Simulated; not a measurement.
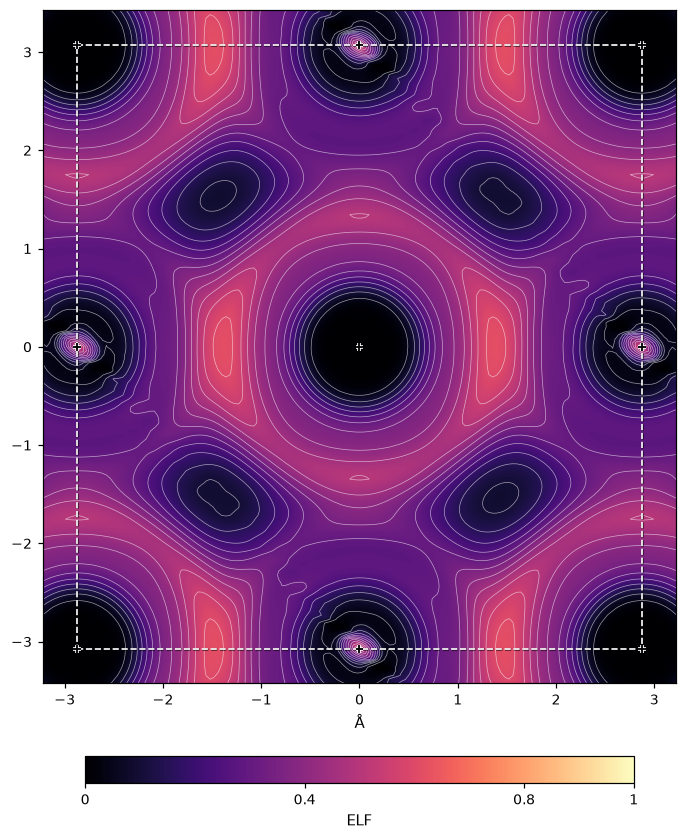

The electron localisation function on a plane through atoms (crosses mark nuclei in the plane).

These are results of an electronic-structure code, Kohn-Sham DFT of a periodic cell, PBE, built-in PAW, not measurements.

Candidates:
A. CaZn, a = 3.89 Å, b = 3.89 Å, c = 4.30 Å, α = 90.00°, β = 90.00°, γ = 120.00°. Space group P-6m2; a structure from a database of computed crystals, not necessarily the ambient phase.
B. ZrN, a = 4.60 Å, b = 4.60 Å, c = 4.60 Å, α = 90.00°, β = 90.00°, γ = 90.00°. Space group Fm-3m.
C. GaSb, a = 3.09 Å, b = 5.31 Å, c = 5.75 Å, α = 90.00°, β = 90.00°, γ = 90.00°. Space group Immm; a structure from a database of computed crystals, not necessarily the ambient phase.

### Which candidate gave the map?

Candidate C: GaSb on the (11̄0) plane of the conventional cell, which holds Sb and Ga. Ga–Sb (2.87 Å): the ELF peaks at about 0.60 between the atoms. Ga–Sb (3.07 Å): the ELF is about 0.45 at the midpoint.

Timing: 3 timed runs behind this (PBE single point; inputs of 2 atoms) took 0.92 to 6.1 s of wall time each, on 2 threads of Arm Neoverse V1. The hosts were shared, and the program was a development build.
